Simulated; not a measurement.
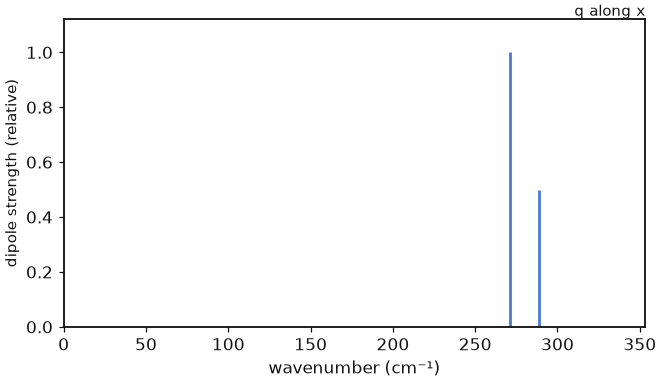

Caption: Polar optical modes, transverse and longitudinal, approaching the zone centre along x for GaAs, space group F-43m (No. 216). The spectrum is scaled to its strongest line.

The transverse (TO, twofold) lines lie at 271.3 and the longitudinal (LO) ones at 288.7 cm⁻¹, the same along x, y and z by the cubic symmetry.

Calculation: optical phonons of an insulator on the approach to the zone centre along x, y and z with the field of polar modes, imaginary frequencies are negative; plane waves with PAW datasets. Level: PBEsol, no spin polarisation.

wave cutoff 420 eV; k mesh 12×12×12; occupations fixed; pressure 2 GPa.

Starting cell:
```
CELL_PARAMETERS angstrom
0.00000 2.80406 2.80406
2.80406 0.00000 2.80406
2.80406 2.80406 0.00000
ATOMIC_POSITIONS crystal
Ga 0.00000 0.00000 0.00000
As 0.75000 0.75000 0.75000
```

Limits of the calculation: a crossing between the sampled k points may be missed; response not fully shown to be converged on the k mesh.

Input of the run:
```
crystal:
  lattice:
    - [0.0, 2.8040566995, 2.8040566995]
    - [2.8040566995, 0.0, 2.8040566995]
    - [2.8040566995, 2.8040566995, 0.0]
  atoms:
    - { symbol: Ga, position: [0.0, 0.0, 0.0] }
    - { symbol: As, position: [0.75, 0.75, 0.75] }
basis:
  ecutwfc: 420
kpoints:
  mp_grid: { grid: [12, 12, 12] }
hamiltonian:
  xc: pbesol
scf:
  occupations: { method: fixed }
output:
  eigenvalues: true
phonons:
  method: dfpt
  dielectric: true
  rigid_motions: translations
  eigenvectors: true
```

Command:
```bash
dft run input.yaml --threads 1 --pin off --max-ram 3072MiB --backend cpu --events-out ev --progress --plain --runs-dir out
```

Time and hardware: the PBEsol phonon run behind this took 6.7 min on one thread of Intel Xeon at 2.5 GHz (Skylake/Cascade Lake), with a peak memory of 1.4 GiB. The host was shared, and the program was a development build.
